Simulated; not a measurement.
Consider TiSi2.

Input file:

```
crystal:
  lattice:
    - [1.7585247991, -6.674123944, 0.0]
    - [1.7585247991, 6.674123944, 0.0]
    - [0.0, 0.0, 3.5556151821]
  atoms:
    - { symbol: Ti, position: [0.847709032, 0.052674516, 0.75] }
    - { symbol: Ti, position: [0.152290968, 0.947325484, 0.25] }
    - { symbol: Si, position: [0.6132980495, 0.4933254113, 0.75] }
    - { symbol: Si, position: [0.3867019505, 0.5066745887, 0.25] }
    - { symbol: Si, position: [0.2427053932, 0.7432657874, 0.75] }
    - { symbol: Si, position: [0.7572946068, 0.2567342126, 0.25] }
basis:
  ecutwfc: 420
kpoints:
  mp_grid: { grid: [14, 14, 14] }
hamiltonian:
  xc: pbesol
scf:
  occupations: { method: gaussian, width: 0.15 }
output:
  forces: true
  stress: true
  eigenvalues: true
  write_density: true
  write_potential: true
  elf: true
  volumetric_format: npy
```

Launched as:

```sh
dft run input.yaml --threads 2 --pin off --max-ram 5120MiB --backend cpu --events-out ev --progress --plain --runs-dir out
```

Below, planes, directions and counts refer to the conventional cell (a = 3.52 Å, b = 3.56 Å, c = 6.90 Å, α = 90.00°, β = 104.76°, γ = 90.00°).

Space group P2₁/m; a cell that goes back to a database of computed crystals (as listed there, or changed since), not necessarily the ambient phase; not relaxed (largest force 1.3 eV/Å); computed without spin polarisation.

These are results of DFT PBEsol, scalar-relativistic, plane waves, PAW, not measurements.

Q: Predict the valence pseudo-density and electron localisation function between the atoms.

A: Ti–Si (2.55 Å): the density is about 0.36 e/Å³ at the midpoint; the ELF peaks at about 0.80 in the valence shell of Si, 0.9 Å from its nucleus, and is about 0.50 at the midpoint.
Ti–Si (2.75 Å): ρ is about 0.26 e/Å³ halfway; the ELF peaks at about 0.70 in the valence shell of Si, 1.0 Å from its nucleus, and is about 0.40 at the midpoint.

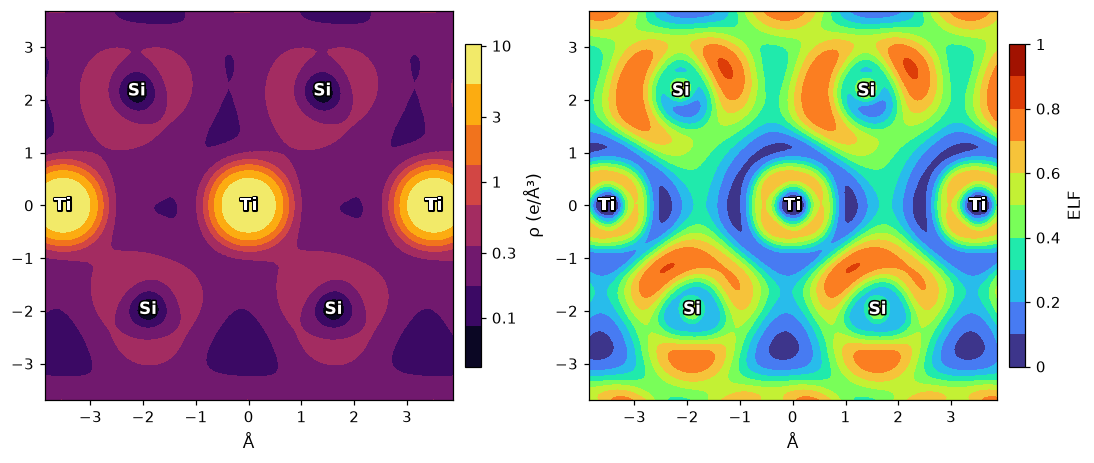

Computed valence pseudo-density and electron localisation function on the (010) plane of the conventional cell, in this order. 

The density is the valence pseudo-density of a PAW calculation; it isn't the true density close to the nuclei.

The PBEsol single point behind this (6 atoms in its input) took 29 s of wall time on 2 threads of Intel Xeon 6975P-C (Granite Rapids), with a peak memory of 1.4 GiB. The host was shared, so the time is rough. The program was a development build.
